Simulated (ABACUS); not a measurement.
**SnTe: geometry relaxation (part 1 of 2)**

SnTe (2 atoms in the cell), computed with Kohn-Sham DFT of a periodic cell, PBE, SPMS ONCV 1.0 PBE, no spin polarisation (ABACUS 3.10.1).

The structure derives from an entry of the Crystallography Open Database.

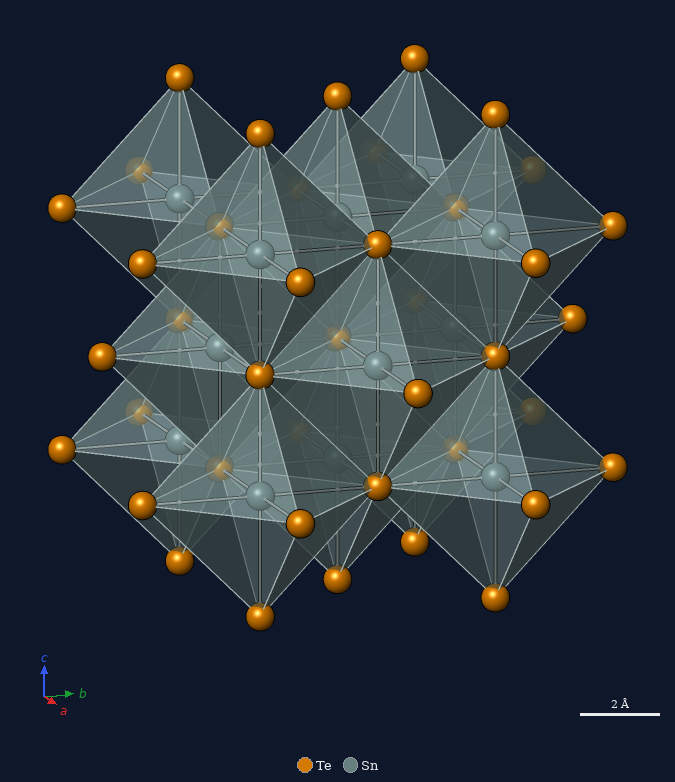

Figure 1. The starting structure (polyhedral view of the cell 4 times as large as that of the calculation, set on its symmetry axes, seen slightly off an axis; polyhedra are completed across the faces of the cell).

**The input**
```
INPUT_PARAMETERS
suffix              SnTe
calculation         cell-relax
basis_type          pw
pseudo_dir          ./
symmetry            1
dft_functional      pbe
ecutwfc             83
pseudo_rcut         10
nspin               1
nbands              19
ks_solver           dav
smearing_method     fd
smearing_sigma      0.00367493
scf_thr             1e-08
scf_nmax            100
mixing_type         broyden
mixing_beta         0.7
cal_force           1
cal_stress          1
relax_nmax          60
force_thr_ev        0.01
relax_method        cg
out_stru            1
stress_thr          0.2
kpar                4
```

**File STRU**
```
ATOMIC_SPECIES
Te 127.6000 52_Te_16_2.3_2.3_pbe_n_v1.0.upf
Sn 118.7100 50_Sn_14_2.5_3.0_pbe_n_v1.0.upf

LATTICE_CONSTANT
1.8897261246

LATTICE_VECTORS
0.0000000000 3.1508500000 3.1508500000
3.1508500000 0.0000000000 3.1508500000
3.1508500000 3.1508500000 0.0000000000

ATOMIC_POSITIONS
Cartesian

Te
0.0
1
3.1508500000 3.1508500000 3.1508500000 1 1 1

Sn
0.0
1
0.0000000000 0.0000000000 0.0000000000 1 1 1
```

**File KPT**
```
K_POINTS
0
Gamma
6 6 6 0 0 0
```

Run on 4 threads of Intel Xeon (Sapphire Rapids), 16 GiB of memory available, shared host.

Launch command:
```bash
OMP_NUM_THREADS=1 mpirun -np 4 abacus > log
```

**Log**
```
ABACUS v3.10.1

               Atomic-orbital Based Ab-initio Computation at UStc

 ------------------------------------------------------------------------------------

 READING GENERAL INFORMATION
                           global_out_dir = OUT.SnTe/
                           global_in_card = INPUT
                               pseudo_dir = ./
                              orbital_dir =
                                    DSIZE = 4
                                    GSIZE = 1

 READING UNITCELL INFORMATION
                                    ntype = 2
                  lattice constant (Bohr) = 1.88973
              lattice constant (Angstrom) = 1

 READING ATOM TYPE 1
                               atom label = Te
                      L=0, number of zeta = 1
                      L=1, number of zeta = 1
                      L=2, number of zeta = 1
             number of atom for this type = 1

 READING ATOM TYPE 2
                               atom label = Sn
                      L=0, number of zeta = 1
                      L=1, number of zeta = 1
                      L=2, number of zeta = 1
             number of atom for this type = 1

                        TOTAL ATOM NUMBER = 2
CARTESIAN COORDINATES ( UNIT =       1.889726124600 Bohr ).
    atom                   x                   y                   z     mag                  vx                  vy                  vz
tauc_Te1            3.1508500000        3.1508500000        3.1508500000  0.0000        0.0000000000        0.0000000000        0.0000000000
tauc_Sn1            0.0000000000        0.0000000000        0.0000000000  0.0000        0.0000000000        0.0000000000        0.0000000000

                          Volume (Bohr^3) = 422.192
                             Volume (A^3) = 62.5623

 Lattice vectors: (Cartesian coordinate: in unit of a_0)
                   +0            +3.15085            +3.15085
             +3.15085                  +0            +3.15085
             +3.15085            +3.15085                  +0
 Reciprocal vectors: (Cartesian coordinate: in unit of 2 pi/a_0)
            -0.158687           +0.158687           +0.158687
            +0.158687           -0.158687           +0.158687
            +0.158687           +0.158687           -0.158687
 The esolver type has been set to : ksdft_pw

                PAO radial cut off (Bohr) = 10

 Read in pseudopotential file is 52_Te_16_2.3_2.3_pbe_n_v1.0.upf
                     pseudopotential type = NC
          exchange-correlation functional = PBE
                 nonlocal core correction = 1
                        valence electrons = 16
                                     lmax = 2
                           number of zeta = 3
                     number of projectors = 6
                           L of projector = 0
                           L of projector = 0
                           L of projector = 1
                           L of projector = 1
                           L of projector = 2
                           L of projector = 2
                PAO radial cut off (Bohr) = 10

 Read in pseudopotential file is 50_Sn_14_2.5_3.0_pbe_n_v1.0.upf
                     pseudopotential type = NC
          exchange-correlation functional = PBE
                 nonlocal core correction = 1
                        valence electrons = 14
                                     lmax = 2
                           number of zeta = 3
                     number of projectors = 6
                           L of projector = 0
                           L of projector = 0
                           L of projector = 1
                           L of projector = 1
                           L of projector = 2
                           L of projector = 2
     initial pseudo atomic orbital number = 18

 SETUP THE ELECTRONS NUMBER
            electron number of element Te = 16
      total electron number of element Te = 16
            electron number of element Sn = 14
      total electron number of element Sn = 14
            AUTOSET number of electrons:  = 30
                           occupied bands = 15
                                   NBANDS = 19
                                   NLOCAL = 18

%%%%%%%%%%%%%%%%%%%%%%%%%%%%%%%%%%%%%%%%%%%%%%%%%%%%%%%%%%%%%%%%%%%%%%%%%%%%%%%%%%%%%%%%%%%%%%%%%%%%%%%%%%
 Warning: the number of valence electrons in pseudopotential > 6 for Te: [Kr] 4d10 5s2 5p4
 Warning: the number of valence electrons in pseudopotential > 4 for Sn: [Kr] 4d10 5s2 5p2
 Pseudopotentials with additional electrons can yield (more) accurate outcomes, but may be less efficient.
 If you're confident that your chosen pseudopotential is appropriate, you can safely ignore this warning.
%%%%%%%%%%%%%%%%%%%%%%%%%%%%%%%%%%%%%%%%%%%%%%%%%%%%%%%%%%%%%%%%%%%%%%%%%%%%%%%%%%%%%%%%%%%%%%%%%%%%%%%%%%

 SETUP THE PLANE WAVE BASIS
 energy cutoff for charge/potential (unit:Ry) = 332
            fft grid for charge/potential = [ 50, 50, 50 ]
                        fft grid division = [ 1, 1, 1 ]
        big fft grid for charge/potential = [ 50, 50, 50 ]
                                     nbxx = 125000
                                     nrxx = 125000

 SETUP PLANE WAVES FOR CHARGE/POTENTIAL
                    number of plane waves = 43215
                         number of sticks = 1627

 PARALLEL PW FOR CHARGE/POTENTIAL
     PROC   COLUMNS(POT)             PW
        1           1627          43215
 --------------- sum -------------------
        1           1627          43215
                            number of |g| = 400
                                  max |g| = 30.0166
                                  min |g| = 0

----------- Double Check Mixing Parameters Begin ------------
mixing_type: broyden
mixing_beta: 0.7
mixing_gg0: 1
mixing_gg0_min: 0.1
mixing_ndim: 8
----------- Double Check Mixing Parameters End ------------

 LATTICE VECTORS: (CARTESIAN COORDINATE: IN UNIT OF A0)
                   +0            +3.15085            +3.15085
             +3.15085                  +0            +3.15085
             +3.15085            +3.15085                  +0
                       right hand lattice = 1
                                   NORM_A = 4.45597
                                   NORM_B = 4.45597
                                   NORM_C = 4.45597
                           ALPHA (DEGREE) = 60
                           BETA  (DEGREE) = 60
                           GAMMA (DEGREE) = 60

 The lattice vectors have been changed (STRU_SIMPLE.cif)

(for optimal symmetric configuration:)
                             BRAVAIS TYPE = 3
                     BRAVAIS LATTICE NAME = 03. Cubic F (face-centered)
                                    ibrav = 3
                                    IBRAV = 3
                                  BRAVAIS = FACE CENTERED CUBIC
                       LATTICE CONSTANT A = 6.3017
Original cell was already a primitive cell.
                        ROTATION MATRICES = 48
              PURE POINT GROUP OPERATIONS = 48
                   SPACE GROUP OPERATIONS = 48
                              POINT GROUP = O_h
               POINT GROUP IN SPACE GROUP = O_h

 SETUP K-POINTS
                                    nspin = 1
                   Input type of k points = Monkhorst-Pack(Gamma)
                                   nkstot = 216
                       right hand lattice = 1
(for reciprocal lattice: )
                             BRAVAIS TYPE = 2
                     BRAVAIS LATTICE NAME = 02. Cubic I (body-centered)
                                    ibrav = 2
                       right hand lattice = 1
(for k-lattice: )
                             BRAVAIS TYPE = 2
                     BRAVAIS LATTICE NAME = 02. Cubic I (body-centered)
                                    ibrav = 2
                       right hand lattice = 1
                        ROTATION MATRICES = 48
                               nkstot_ibz = 16
K-POINTS REDUCTION ACCORDING TO SYMMETRY
     IBZ    DIRECT_X    DIRECT_Y    DIRECT_Z  WEIGHT  ibz2bz
       1  0.00000000  0.00000000  0.00000000  0.0046       0
       2  0.16666667  0.16666667  0.16666667  0.0370       1
       3  0.33333333  0.33333333  0.33333333  0.0370       2
       4  0.50000000  0.50000000  0.50000000  0.0185       3
       5  0.16666667  0.16666667  0.00000000  0.0278       7
       6  0.33333333  0.33333333  0.16666667  0.1111       8
       7  0.50000000  0.50000000  0.33333333  0.1111       9
       8  0.50000000  0.33333333  0.33333333  0.1111      10
       9  0.33333333  0.16666667  0.16666667  0.0556      11
      10  0.33333333  0.33333333  0.00000000  0.0278      14
      11  0.50000000  0.50000000  0.16666667  0.1111      15
      12 -0.33333333  0.33333333  0.33333333  0.0556      16
      13  0.50000000  0.50000000  0.00000000  0.0139      21
      14  0.50000000  0.33333333  0.16666667  0.1111      51
      15  0.50000000  0.33333333 -0.33333333  0.1111      52
      16  0.50000000  0.33333333 -0.16666667  0.0556      58

                               nkstot now = 16
[... K-POINTS DIRECT COORDINATES: 16 rows ...]

           k-point number in this process = 4
       minimum distributed K point number = 4
[... stars of the k points ...]

[... K-POINTS CARTESIAN COORDINATES: 4 rows ...]

[... K-POINTS DIRECT COORDINATES: 4 rows ...]

 SETUP PLANE WAVES FOR WAVE FUNCTIONS
     energy cutoff for wavefunc (unit:Ry) = 83
              fft grid for wave functions = [ 50, 50, 50 ]
                    number of plane waves = 6231
                         number of sticks = 439

 PARALLEL PW FOR WAVE FUNCTIONS
     PROC   COLUMNS(POT)             PW
        1            439           6231
 --------------- sum -------------------
        1            439           6231

 SETUP NONLOCAL PSEUDOPOTENTIALS IN PLANE WAVE BASIS
 Te non-local projectors:
 projector 1 L=0
 projector 2 L=0
 projector 3 L=1
 projector 4 L=1
 projector 5 L=2
 projector 6 L=2
 Sn non-local projectors:
 projector 1 L=0
 projector 2 L=0
 projector 3 L=1
 projector 4 L=1
 projector 5 L=2
 projector 6 L=2
      TOTAL NUMBER OF NONLOCAL PROJECTORS = 36

 Init Non-Local PseudoPotential table :
 Init Non-Local-Pseudopotential done.

                                     npwx = 5396

 Make real space PAO into reciprocal space.
       max mesh points in Pseudopotential = 1001
     dq(describe PAO in reciprocal space) = 0.01
                                    max q = 1830

 number of pseudo atomic orbitals for Te is 3
WARNING: norm of atomic wavefunction # 3 of atomic type Te is 0.999974, renormalized

 number of pseudo atomic orbitals for Sn is 3
WARNING: norm of atomic wavefunction # 2 of atomic type Sn is 0.999999, renormalized
WARNING: norm of atomic wavefunction # 3 of atomic type Sn is 0.999616, renormalized

 -------------------------------------------
 STEP OF RELAXATION : 1
 -------------------------------------------
                                 init_chg = atomic

 PW ALGORITHM --------------- ION=   1  ELEC=   1--------------------------------

 Notice: Threshold on eigenvalues was too large.
 hsover_error=0.3 > DRHO=0.0173644
 Origin diag ethr = 0.01
 New diag ethr = 5.78812e-05

 Density error is 0.0169959222864
                          Error Threshold = 5.78812283374e-05
----------------------------------------------------------
     Energy           Rydberg                 eV
----------------------------------------------------------
 E_KohnSham     -340.0521013329      -4626.6461950014
 E_Harris       -339.8739302607      -4624.2220531998
 E_Fermi        0.7923827420         10.7809202875
----------------------------------------------------------

 PW ALGORITHM --------------- ION=   1  ELEC=   2--------------------------------

 Density error is 0.00127550116497
                          Error Threshold = 5.6653074288e-05
----------------------------------------------------------
     Energy           Rydberg                 eV
----------------------------------------------------------
 E_KohnSham     -340.0557438103      -4626.6957534484
 E_Harris       -340.2355732333      -4629.1424582689
 E_Fermi        0.7938169043         10.8004330675
----------------------------------------------------------

 PW ALGORITHM --------------- ION=   1  ELEC=   3--------------------------------

 Density error is 0.000134365403512
                          Error Threshold = 4.25167054991e-06
----------------------------------------------------------
     Energy           Rydberg                 eV
----------------------------------------------------------
 E_KohnSham     -340.0560301055      -4626.6996486949
 E_Harris       -340.0317525184      -4626.3693351756
 E_Fermi        0.7939009300         10.8015762949
----------------------------------------------------------

 PW ALGORITHM --------------- ION=   1  ELEC=   4--------------------------------

 Density error is 2.21040494061e-06
                          Error Threshold = 4.47884678374e-07
----------------------------------------------------------
     Energy           Rydberg                 eV
----------------------------------------------------------
 E_KohnSham     -340.0560451723      -4626.6998536890
 E_Harris       -340.0480652910      -4626.5912818335
 E_Fermi        0.7945957517         10.8110298294
----------------------------------------------------------

 PW ALGORITHM --------------- ION=   1  ELEC=   5--------------------------------

 Density error is 1.67644205649e-07
                          Error Threshold = 7.36801646868e-09
----------------------------------------------------------
     Energy           Rydberg                 eV
----------------------------------------------------------
 E_KohnSham     -340.0560460513      -4626.6998656476
 E_Harris       -340.0537168620      -4626.6681754024
 E_Fermi        0.7947671811         10.8133622469
----------------------------------------------------------
```
